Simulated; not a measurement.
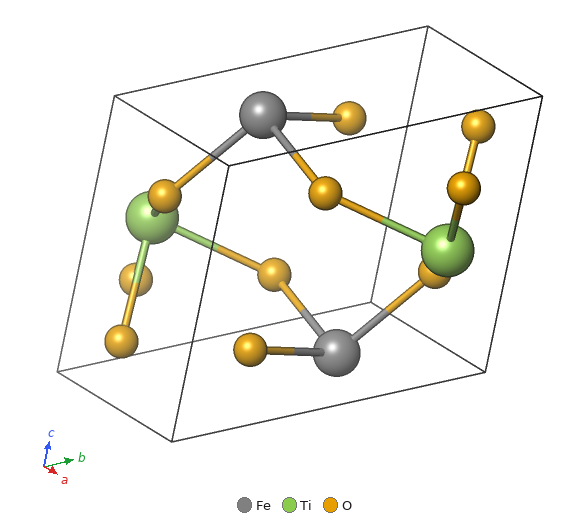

View slightly off an axis, drawn as a ball-and-stick model. The outline marks the cell (the run's own, in a reduced setting).

```xyz
10
Lattice="-2.5590 -4.4323 0.0000 2.5590 -4.4323 0.0000 0.0000 -2.9549 4.7187" Properties=species:S:1:pos:R:3 pbc="T T T"
Fe    0.0000   -5.9097    0.3279
Fe    0.0000   -5.9097    4.3907
Ti    0.0000   -8.8646    2.0804
Ti    0.0000   -2.9549    2.6383
O    -0.9906   -4.3242    3.4652
O    -0.8778   -7.5603    3.4652
O     1.8684   -5.8446    3.4652
O     0.9906   -7.4952    1.2534
O     0.8778   -4.2591    1.2534
O    -1.8684   -5.9748    1.2534
```

Electronic-structure method: DFT, PAW plane waves, PBE+U. Parameters: cutoff 420 eV, k-points about 0.37 Å⁻¹ apart, Fermi-Dirac smearing of 0.095 eV, U_eff = 6.50 eV on Fe d, U_eff = 1.45 eV on Ti d, collinear spins.

### Which sites are magnetic, and in what arrangement?

In the lowest state found: antiferromagnetic (within this cell). Site moments: 1 Fe +3.4 μB and 1 Fe −3.4 μB. The net spin moment of the whole cell is 0.0 μB.

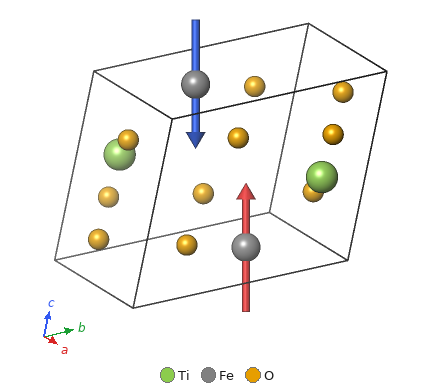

Arrows are the site magnetic moments above 0.25 μB (those induced on non-metal atoms are left out); longer means larger, and red and blue are up and down (without spin-orbit coupling the axis itself is arbitrary).

Origin: a measured structure from the Crystallography Open Database; unrelaxed. It went into a calculation with the program.

At this level of theory the cell isn't at rest (compressed, at 5 GPa), so its distances can differ from those at equilibrium, the more so the softer the solid, and its magnetic state may change on relaxation.

The run behind this (10 atoms in its input) needed 2.3 min of wall time on 2 threads (processor not recorded). The program was a development build.
